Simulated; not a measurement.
## Geometry relaxation of Ti$_{12}$H$_{2}$O (part 3 of 3)

Continued. System: Ti$_{12}$H$_{2}$O (slab, 15 atoms in the cell). Method: DFT PBE+D3(BJ), scalar-relativistic, plane waves, PAW, no spin polarisation; cutoff 420 eV, 4×4×1 k-mesh, Gaussian smearing of 0.1 eV. The structure derives from an entry of the Crystallography Open Database. The input holds or restrains some coordinates. It belongs to a series of runs on one base structure; here: 1 H2O a cell, flat, over a top Ti site.

Geometry of the input (Å; fractional positions):
```
5.7103  0.0000  0.0000
-2.8551  4.9452  0.0000
0.0000  0.0000  22.6624
Ti 0.3333  0.1667  0.3530
Ti 0.3333  0.6667  0.3530
Ti 0.8333  0.1667  0.3530
Ti 0.8333  0.6667  0.3530
Ti 0.6667  0.3333  0.4521
Ti 0.6667  0.8333  0.4521
Ti 0.1667  0.3333  0.4521
Ti 0.1667  0.8333  0.4521
Ti 0.0000  0.5000  0.5511
Ti 0.0000  0.0000  0.5511
Ti 0.5000  0.5000  0.5511
Ti 0.5000  0.0000  0.5511
O  0.0000  0.5000  0.6861
H  0.1089  0.4090  0.6861
H  -0.1900  0.3501  0.6861
```

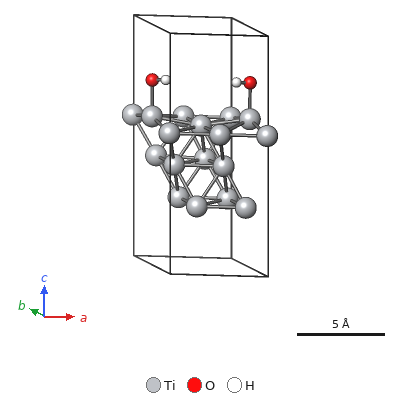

Fig. 1: The geometry at step 6 of the log (ball-and-stick view of the cell of the calculation, with the vacuum cut short, seen slightly off an axis).

## Trajectory as extended XYZ, continued
```
15
Lattice="5.7103 0.0000 0.0000 -2.8551 4.9452 0.0000 0.0000 0.0000 22.6624" Properties=species:S:1:pos:R:3:forces:R:3 step=3 energy=-30593.74179
Ti    1.4276    0.8242    8.0000    0.0003  -0.0083   0.3913
Ti    0.0000    3.2968    8.0000   -0.0355   0.0033   0.0090
Ti    4.2827    0.8242    8.0000   -0.0016   0.0127  -0.0254
Ti    2.8551    3.2968    8.0000    0.0386  -0.0001  -0.0016
Ti    2.8715    1.6547   10.2538   -0.0289  -0.0160  -0.0549
Ti    1.4291    4.1204   10.2051    0.0012  -0.0085  -0.3014
Ti   -0.0167    1.6540   10.2558    0.0273  -0.0177  -0.0481
Ti   -1.4288    4.1057   10.2683   -0.0022   0.0336  -0.0347
Ti   -1.4273    2.4639   12.8418   -0.0009   0.0010   0.7469
Ti   -0.0241    0.0006   12.4735   -0.1847  -0.0739   0.0042
Ti    1.4272    2.4824   12.4478   -0.0017   0.1765   0.0260
Ti    2.8787   -0.0020   12.4609    0.1819  -0.0714   0.0145
O    -1.4231    2.4559   15.2413    0.0720  -0.4197  -0.3426
H    -0.5615    2.0247   15.4451   -0.0363   0.1871  -0.1905
H    -2.0728    1.7449   15.4468   -0.0295   0.2014  -0.1903
15
Lattice="5.7103 0.0000 0.0000 -2.8551 4.9452 0.0000 0.0000 0.0000 22.6624" Properties=species:S:1:pos:R:3:forces:R:3 step=4 energy=-30593.82361
Ti    1.4276    0.8242    8.0000    0.0001  -0.0137   0.4647
Ti    0.0000    3.2968    8.0000   -0.1559  -0.0640  -0.0643
Ti    4.2827    0.8242    8.0000   -0.0012   0.1470  -0.1038
Ti    2.8551    3.2968    8.0000    0.1600  -0.0672  -0.0762
Ti    2.8693    1.6539   10.2516   -0.0585  -0.0406   0.0716
Ti    1.4289    4.1185   10.1429   -0.0055   0.0076  -0.0245
Ti   -0.0151    1.6530   10.2547    0.0534  -0.0343   0.0663
Ti   -1.4292    4.1083   10.2703    0.0034   0.0714   0.0568
Ti   -1.4272    2.4637   13.0368   -0.0112   0.0099  -0.8473
Ti   -0.0624   -0.0139   12.4737    0.0400   0.0183  -0.0004
Ti    1.4266    2.5191   12.4534    0.0056  -0.0238   0.0358
Ti    2.9157   -0.0158   12.4634   -0.0414   0.0273   0.0149
O    -1.4176    2.4299   15.1162    0.0208  -0.1411   0.7595
H    -0.5598    2.0320   15.3818    0.2425   0.0891  -0.1755
H    -2.0779    1.7537   15.3842   -0.2522   0.0146  -0.1756
15
Lattice="5.7103 0.0000 0.0000 -2.8551 4.9452 0.0000 0.0000 0.0000 22.6624" Properties=species:S:1:pos:R:3:forces:R:3 step=5 energy=-30593.87359
Ti    1.4276    0.8242    8.0000   -0.0021  -0.0061   0.4239
Ti    0.0000    3.2968    8.0000   -0.1686  -0.0692  -0.0973
Ti    4.2827    0.8242    8.0000   -0.0016   0.1657  -0.1308
Ti    2.8551    3.2968    8.0000    0.1707  -0.0713  -0.1007
Ti    2.8613    1.6528   10.2554    0.0669   0.0487  -0.0533
Ti    1.4275    4.1220   10.1366    0.0025  -0.0062   0.0823
Ti   -0.0093    1.6527   10.2575   -0.0672   0.0439  -0.0570
Ti   -1.4294    4.1202   10.2719   -0.0038  -0.0798  -0.0658
Ti   -1.4300    2.4771   12.8468   -0.0010  -0.0187   0.2708
Ti   -0.0606   -0.0054   12.4610    0.0431   0.0132  -0.0606
Ti    1.4259    2.5256   12.4485    0.0086  -0.0407  -0.1024
Ti    2.9112   -0.0061   12.4546   -0.0487   0.0162  -0.0788
O    -1.4099    2.4090   15.0043    0.0368  -0.1288   0.2289
H    -0.5474    1.9807   15.2138    0.0712   0.0806  -0.1339
H    -2.0814    1.7215   15.2203   -0.1069   0.0527  -0.1252
15
Lattice="5.7103 0.0000 0.0000 -2.8551 4.9452 0.0000 0.0000 0.0000 22.6624" Properties=species:S:1:pos:R:3:forces:R:3 step=6 energy=-30593.89480
Ti    1.4276    0.8242    8.0000   -0.0024  -0.0049   0.4105
Ti    0.0000    3.2968    8.0000   -0.1458  -0.0568  -0.1253
Ti    4.2827    0.8242    8.0000   -0.0012   0.1397  -0.1630
Ti    2.8551    3.2968    8.0000    0.1471  -0.0583  -0.1336
Ti    2.8678    1.6570   10.2443   -0.0120  -0.0075  -0.0176
Ti    1.4277    4.1220   10.1389   -0.0028   0.0007  -0.0205
Ti   -0.0156    1.6565   10.2465    0.0148  -0.0076  -0.0118
Ti   -1.4299    4.1130   10.2600    0.0001   0.0143  -0.0132
Ti   -1.4295    2.4762   12.8940    0.0037   0.0066   0.1199
Ti   -0.0545   -0.0034   12.4449   -0.0136  -0.0105   0.0076
Ti    1.4273    2.5198   12.4267    0.0026   0.0149   0.0426
Ti    2.9049   -0.0038   12.4358    0.0120  -0.0069   0.0190
O    -1.3957    2.3680   15.0623    0.0901  -0.2253   0.0196
H    -0.5411    1.8828   15.1891   -0.0957   0.1167  -0.0776
H    -2.0929    1.6822   15.2049    0.0032   0.0846  -0.0565
15
Lattice="5.7103 0.0000 0.0000 -2.8551 4.9452 0.0000 0.0000 0.0000 22.6624" Properties=species:S:1:pos:R:3:forces:R:3 step=7 energy=-30593.89501
Ti    1.4276    0.8242    8.0000    0.0012   0.0796   0.4157
Ti    0.0000    3.2968    8.0000   -0.1323  -0.0666  -0.1484
Ti    4.2827    0.8242    8.0000    0.0101   0.1938  -0.0975
Ti    2.8551    3.2968    8.0000    0.1248  -0.0727  -0.1565
Ti    2.8701    1.6862   10.2571   -0.0121  -0.0557  -0.0134
Ti    1.4278    4.1437   10.1360   -0.0040  -0.0255  -0.0001
Ti   -0.0094    1.6898   10.2598   -0.0062  -0.0655  -0.0174
Ti   -1.4316    4.1449   10.2392    0.0131  -0.0576   0.0165
Ti   -1.4275    2.4790   12.9169   -0.0010  -0.0203  -0.0165
Ti   -0.0519   -0.0130   12.4336    0.0212   0.0010   0.0141
Ti    1.4334    2.5235   12.4555   -0.0127   0.0352  -0.0347
Ti    2.8978   -0.0163   12.4294   -0.0002   0.0247   0.0147
O    -1.3855    2.2069   15.0533   -0.0520   0.2349   0.0061
H    -0.5477    1.6940   15.1236    0.0782  -0.1097   0.0091
H    -2.1159    1.5519   15.1408   -0.0281  -0.0958   0.0086
15
Lattice="5.7103 0.0000 0.0000 -2.8551 4.9452 0.0000 0.0000 0.0000 22.6624" Properties=species:S:1:pos:R:3:forces:R:3 step=8 energy=-30593.90066
Ti    1.4276    0.8242    8.0000   -0.0008   0.0075   0.4053
Ti    0.0000    3.2968    8.0000   -0.1422  -0.0764  -0.1330
Ti    4.2827    0.8242    8.0000    0.0015   0.1503  -0.1358
Ti    2.8551    3.2968    8.0000    0.1402  -0.0730  -0.1349
Ti    2.8660    1.6549   10.2481    0.0006   0.0079  -0.0062
Ti    1.4266    4.1196   10.1375    0.0074   0.0012  -0.0059
Ti   -0.0115    1.6544   10.2503   -0.0018   0.0005  -0.0034
Ti   -1.4288    4.1130   10.2524   -0.0058  -0.0134   0.0004
Ti   -1.4286    2.4692   12.9099    0.0024  -0.0071   0.0034
Ti   -0.0507   -0.0175   12.4406   -0.0022  -0.0005  -0.0053
Ti    1.4292    2.5187   12.4409    0.0027   0.0001   0.0018
Ti    2.9015   -0.0144   12.4355    0.0003  -0.0079   0.0013
O    -1.3854    2.2454   15.0513    0.0016   0.0025   0.0200
H    -0.5461    1.7263   15.1203   -0.0253   0.0036  -0.0057
H    -2.1122    1.5825   15.1447    0.0214   0.0057  -0.0036
15
Lattice="5.7103 0.0000 0.0000 -2.8551 4.9452 0.0000 0.0000 0.0000 22.6624" Properties=species:S:1:pos:R:3:forces:R:3 step=9 energy=-30593.90066
Ti    1.4276    0.8242    8.0000   -0.0008   0.0078   0.4053
Ti    0.0000    3.2968    8.0000   -0.1421  -0.0766  -0.1329
Ti    4.2827    0.8242    8.0000    0.0015   0.1504  -0.1358
Ti    2.8551    3.2968    8.0000    0.1401  -0.0733  -0.1348
Ti    2.8660    1.6549   10.2481    0.0003   0.0083  -0.0058
Ti    1.4266    4.1196   10.1375    0.0074   0.0005  -0.0057
Ti   -0.0115    1.6544   10.2503   -0.0016   0.0008  -0.0030
Ti   -1.4288    4.1130   10.2524   -0.0058  -0.0139   0.0003
Ti   -1.4286    2.4692   12.9099    0.0026  -0.0063   0.0034
Ti   -0.0507   -0.0175   12.4406   -0.0018  -0.0011  -0.0050
Ti    1.4292    2.5187   12.4409    0.0025   0.0004   0.0014
Ti    2.9015   -0.0144   12.4355   -0.0001  -0.0088   0.0016
O    -1.3854    2.2454   15.0513    0.0017   0.0024   0.0201
H    -0.5461    1.7263   15.1203   -0.0253   0.0037  -0.0056
H    -2.1122    1.5825   15.1447    0.0213   0.0058  -0.0035
```

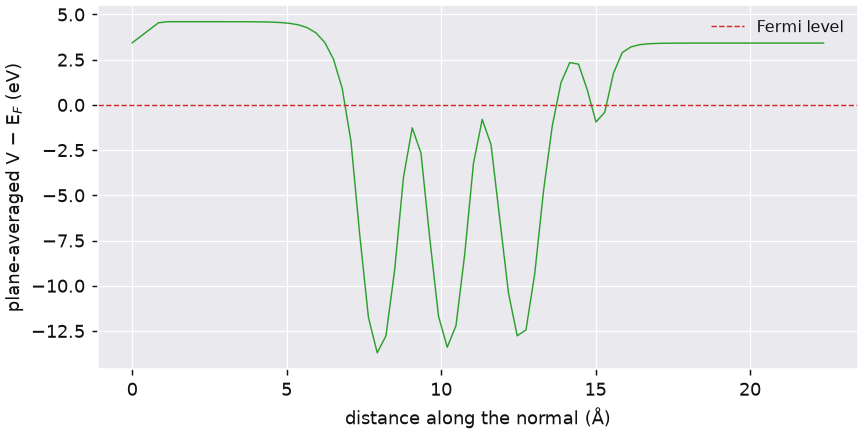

Fig. 2: Plane average of the electrostatic potential energy of an electron across the cell, from the Fermi level. The vacuum level lies 3.42 eV above the Fermi level on the upper side and 4.60 eV on the lower.

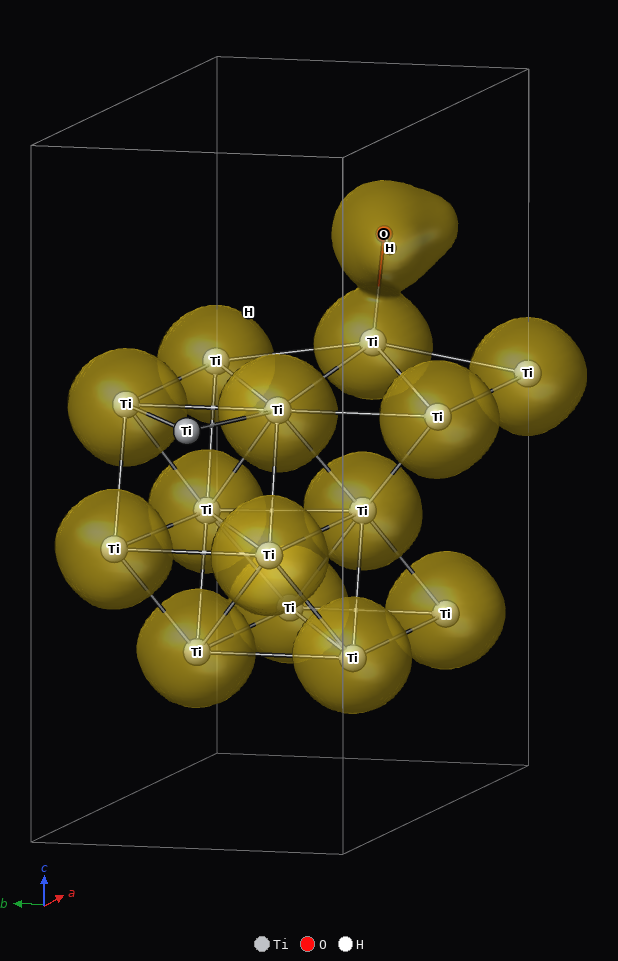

Fig. 3: Isosurface of the valence pseudo-density at 0.3 e/Å³ (yellow), seen at an oblique angle. Sticks mark near contacts. At this value the density breaks into separate islands; it holds about 80 % of the electrons treated as valence (semicore included). It is pinched off along the Ti–Ti (2.70 Å) and Ti–Ti (2.75 Å) contacts. On the grid the lowest density along these lines, outside the cores, is 2.1 e/Å³ (O–H, 0.99 Å), 0.43 e/Å³ (Ti–O, 2.15 Å), 0.25 e/Å³ (Ti–Ti, 2.70 Å) and 0.22 e/Å³ (Ti–Ti, 2.75 Å). In a PAW calculation such maps are meaningful between the atoms, not at the nuclei.

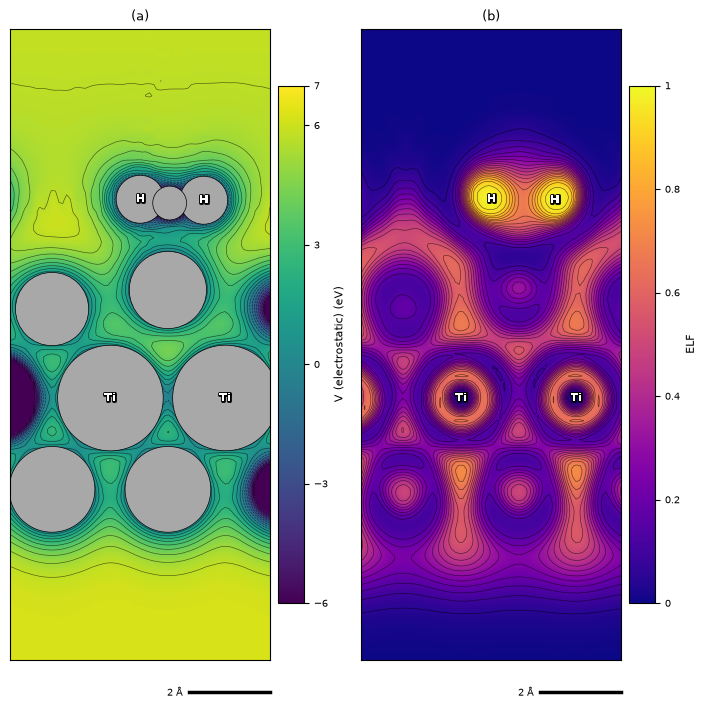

Fig. 4: (a) electrostatic potential (local pseudopotential plus Hartree) felt by an electron; (b) ELF on the (010) plane of the calculation cell, a cut from vacuum to vacuum. Grey discs, where drawn, cover atomic cores. The section cuts through Ti and H sites. Ti–Ti (2.83 Å): the ELF is about 0.20 at the midpoint; no shared electron pair. The strong features right at Ti lie inside the PAW spheres (semicore, d or f shells) and say nothing about bonding.

## Results in brief

- outcome: converged under the restraints of the input
- electrons treated: 152
- free energy: −30593.9007 eV
- work function, top face: 3.42 eV
- work function, bottom face: 4.60 eV
- Fermi energy: 2.014 eV
- gap on the k-point mesh: none (metallic)
- final volume: 639.96 Å³
- work function (upper face): 3.42 eV
- largest force (length of the vector) at the end, held atoms and coordinates included: 0.405 eV/Å
- wall time: 3.4 min (CPU time 13 min)
- peak memory: 1.6 GiB

The program warns: the exchange-correlation potential is rough where the density is thin.

Hardware used: 4 threads of Arm Neoverse V1. The host was shared with other jobs. The program was a development build.
